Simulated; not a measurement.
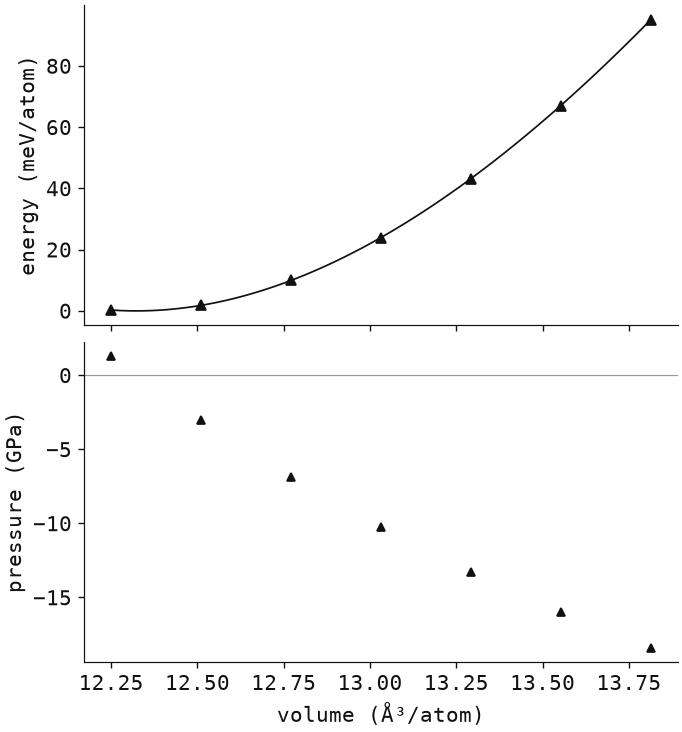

The picture above shows the energy and pressure against volume for NbAgO₃, space group Pm-3m (No. 221).

Cell as given: a = 4.024 Å, b = 4.024 Å, c = 4.024 Å, α = 90.00°, β = 90.00°, γ = 90.00°; 5 atoms.

Computed with an electronic-structure code: all-electron LAPW DFT, no spin polarisation; energies at scaled volumes of the given cell, shape and fractions fixed, counted from the fit's minimum, third-order Birch-Murnaghan fit. Level: PBEsol.

k mesh 7×7×7; occupations Fermi–Dirac; smearing width 0.05 eV; potentials all electron LAPW, scalar relativistic; program settings basis error eV/atom 0.001.

Give the values behind the plot as a table.

| volume (Å³/atom) | energy (meV/atom) | pressure (GPa) |
| --- | --- | --- |
| 12.25 | 0.29 | 1.27 |
| 12.51 | 1.80 | −3.04 |
| 12.77 | 9.93 | −6.87 |
| 13.03 | 23.94 | −10.28 |
| 13.29 | 43.18 | −13.31 |
| 13.55 | 67.06 | −16.00 |
| 13.81 | 95.07 | −18.39 |

Time and hardware: the PBEsol equation of state behind this (5 atoms in its input) took 68 s of wall time on 4 threads of Arm Neoverse V2. The host was shared, and the program was a development build.
